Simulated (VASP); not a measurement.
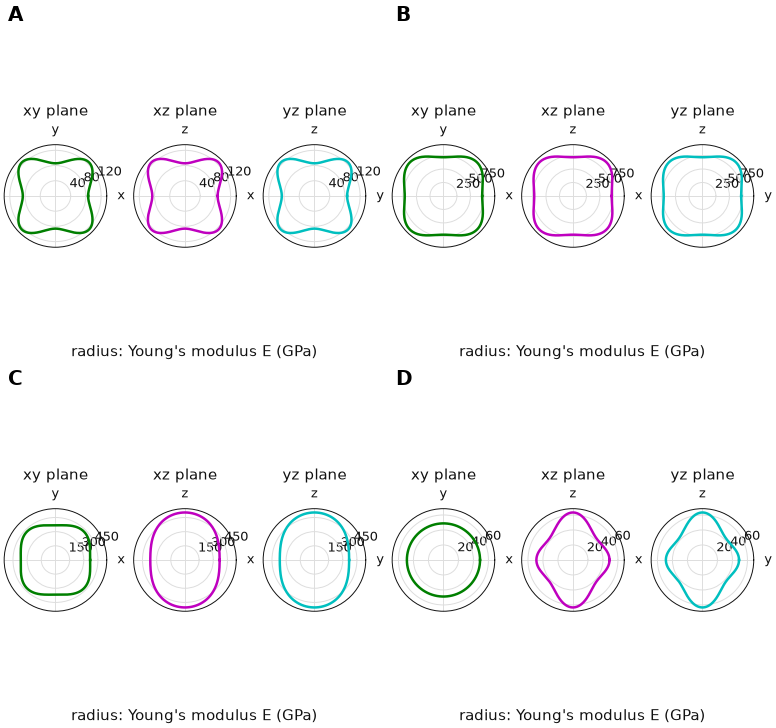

Each panel shows the Young's modulus as a function of direction in the xy, xz and yz planes for one of these solids: AlP, F-43m (No. 216), 20.9 Å³/atom; BN, F-43m (No. 216), 6.0 Å³/atom; CdS, P6_3mc (No. 186), 26.2 Å³/atom; Si₂W, I4/mmm (No. 139), 13.7 Å³/atom.

Computed with VASP 6.6.1: plane-wave DFT, no spin polarisation; elastic constants in Voigt order on the axes of the given cell. Level: PBE.

### Which panel belongs to which solid?

A is AlP (E along x, y, z: 85.9, 85.9, 85.9 GPa); B is BN (E along x, y, z: 719, 719, 719 GPa); C is Si₂W (E along x, y, z: 368, 368, 503 GPa); D is CdS (E along x, y, z: 48.8, 48.8, 63.3 GPa).

Time and hardware: 4 timed runs behind this (PBE elastic-constant) needed 93 s to 27 min of wall time each, on one MPI rank of various Intel Xeon processors. Shared hosts.
